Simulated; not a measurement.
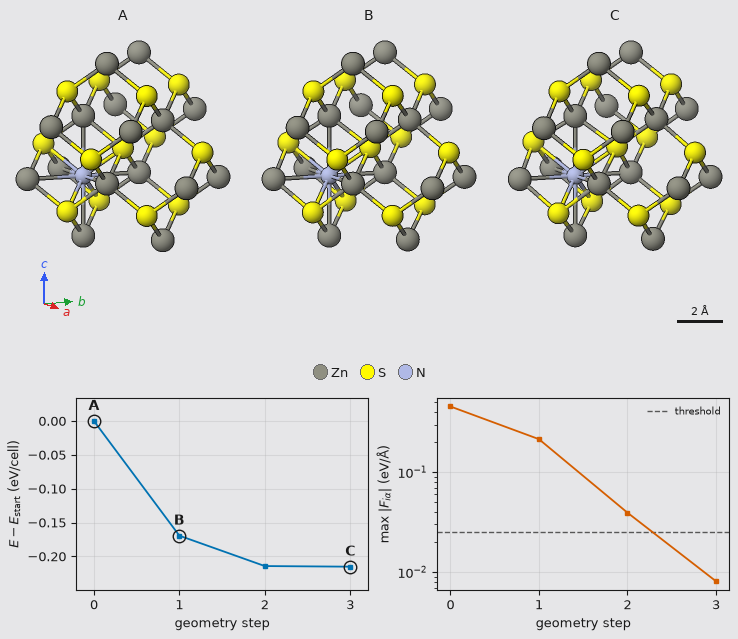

Frames of a relaxation of a defect cell of composition Zn₁₆S₁₆N (coarse preliminary run), marked on the history of the run. A ball-and-stick model of the atoms within 5.0 Å of the atom that moves most (axes of the conventional cell (2 times the calculation's cell)), seen slightly off an axis. Lengths and directions refer to the drawn axes.

Case: N interstitial, charge +0, atoms relaxed at the host's cell.

All numbers below come from an electronic-structure code, DFT PBE, scalar-relativistic, plane waves, PAW. (plane-wave cutoff 420 eV; k-point mesh 1 × 1 × 1; occupations gaussian; smearing width 0.01 eV; collinear spin; atoms relaxed in a fixed cell; force threshold 0.025 eV/Å; at most 45 steps)

**What happens along the run?**

The energy falls by 0.215 eV per cell of the calculation in 3 geometry steps. Largest force component: 0.46 eV/Å at the start, 0.0081 eV/Å at the end. The largest moves, 0.12 Å, are those of S atoms. Largest moves by element: S 0.12 Å, Zn 0.11 Å. N stays in place. The lattice vectors keep their values. Among the contacts that change: N–S 2.357 → 2.479 Å, S–Zn 2.357 → 2.393 Å, S–Zn 2.357 → 2.342 Å, N–Zn 2.721 → 2.707 Å. Among the angles between lasting bonds that change: S–Zn–S 109.5° → 115.6°, Zn–S–Zn 109.5° → 106.2°, Zn–S–Zn 109.5° → 112.5°. The run took 45 s on 4 threads of Arm Neoverse N1 (shared host), peak memory 1 GiB. From step 0 to 1: S atoms move most (0.07 Å), energy −0.169 eV per cell of the calculation. From step 1 to 3: S atoms move most (0.06 Å), energy −45.8 meV per cell of the calculation.
